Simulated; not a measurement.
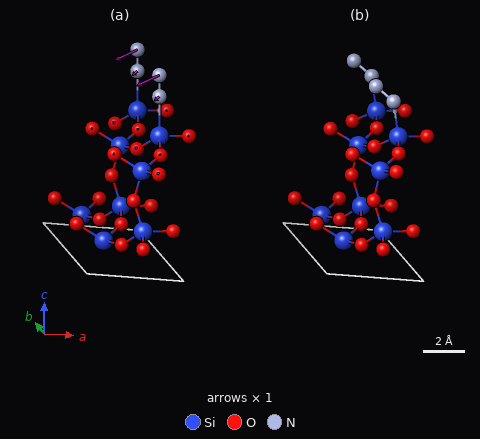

The structure of a slab of composition Si₄N₂O₇ (cut from the I-42d phase) before (left) and after (right) a constrained relaxation, at one scale. The purple arrows give the displacements, at their true length.

The picture is a ball-and-stick view of the 1 × 2 repeat of the cell, outlined in the plane, without the vacuum, seen slightly off an axis.

Case: N2 put at a top Si site. The slab is the (1 0 1) face of SiO2 with N2 on it. 5 atoms are held fixed.

Computed with an electronic-structure code, DFT PBE, scalar-relativistic, plane waves, PAW. Settings: plane-wave cutoff 420 eV; k-point mesh 6 × 6 × 1; occupations gaussian; smearing width 0.05 eV; no spin polarisation; dipole correction; atoms relaxed in a fixed cell; force threshold 0.03 eV/Å; at most 70 steps.

**Describe what moved and what it gained.**

The largest move is that of an N atom, 1.34 Å at 62° to the normal (−c side). Largest moves by element: N 1.34 Å, O 0.18 Å, Si 0.08 Å. The lattice vectors keep their values. Among the contacts that change: N–Si 2.020 → 1.832 Å, N–N 1.100 → 1.166 Å, O–Si 1.650 → 1.618 Å, O–Si 1.632 → 1.606 Å. Among the angles between lasting bonds that change: Si–N–N 180.0° → 133.2°, O–Si–N 122.6° → 112.2°, O–Si–N 96.7° → 103.9°. After 11 accepted moves (12 points after the start) the energy has fallen by 1.019 eV per cell of the calculation. Largest force component left free by the constraints: 7.4 eV/Å at the start, 0.023 eV/Å at the end. 1 step only repeated the SCF at the same geometry.

Limits of the set-up: the periodic images lie only 5.0 Å apart, so the values are limited by the cell's size.

Time and hardware: the PBE relaxation behind this (13 atoms in its input) took 9.3 min of wall time on 2 threads of Arm Neoverse V2, with a peak memory of 0.91 GiB. The command was `dft run input.yaml --threads 2 --pin off --max-ram 5120MiB --backend cpu --events-out ev --progress --plain --runs-dir out`. The host was shared, and the program was a development build.
